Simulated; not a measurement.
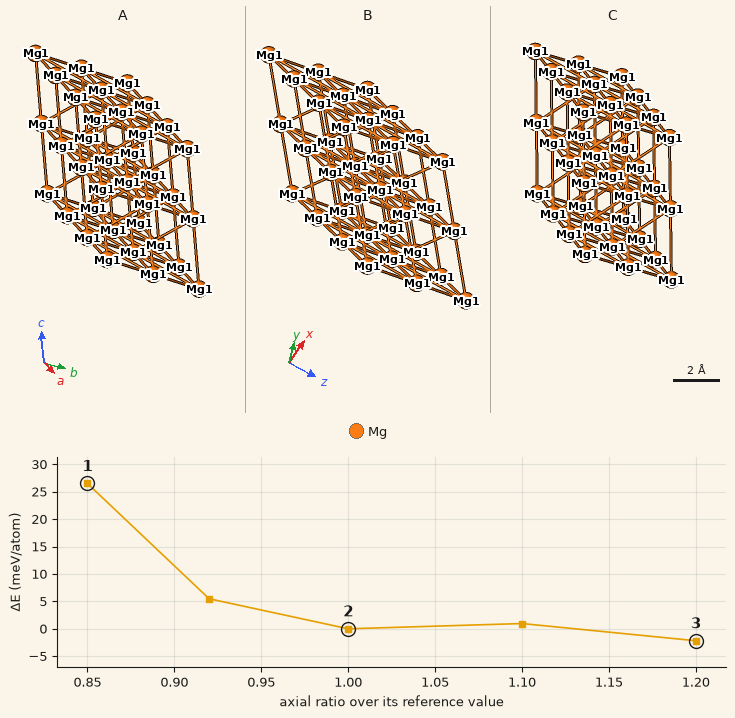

A scan of solid Mg (I4/mmm): the ratio of the cell's length along z to its lengths across, counted as 1 for the reference, is changed at fixed volume (a c/a path), with the atoms kept at their fractional coordinates. x, y and z are the Cartesian axes of the input. The frames are shuffled; the numbered points of the plot belong to them. A ball-and-stick model of the cell of the calculation, repeated 3 × 2 × 2 with one cell outlined, seen slightly off an axis.

Computed with an electronic-structure code, DFT LDA, scalar-relativistic, plane waves, PAW. Set-up: plane-wave cutoff 420 eV; k-point mesh 22 × 22 × 22; occupations gaussian; smearing width 0.15 eV; no spin polarisation. Energies (free energies at the smearing named) are counted from the cell as listed in its source, which wasn't relaxed.

Question: Match the frames to the points.

Answer: Point 1 is frame C (the relative ratio 0.85, 26.5 meV/atom); 2 is frame A (the relative ratio 1.00, 0.0 meV/atom); 3 is frame B (the relative ratio 1.20, −2.2 meV/atom). Of the computed points the lowest is at the relative ratio 1.20, −2.2 meV/atom. Further local minima among the points: 1.00 (0.0 meV/atom). A local maximum lies at 1.10 (1.0 meV/atom). The energy is still falling at the end of the range, so the minimum along this coordinate lies there or beyond. The end points stand at 26.5 meV/atom (0.85) and −2.2 meV/atom (1.20). The unrelaxed reference is under a pressure of −1.6 GPa. The distortion keeps the space group I4/mmm. At the relative ratio 1.20 the cell of the drawing goes a 3.092 → 3.093 Å, b 3.092 → 3.093 Å, c 3.092 → 3.093 Å, α 107.2° → 112.1°, β 107.2° → 112.1°, γ 114.2° → 104.4°.

Timing: 5 of the runs behind this (LDA single point) took 9 to 13 s of wall time each (median 9.3 s), on one thread (processor not recorded). The program was a development build.
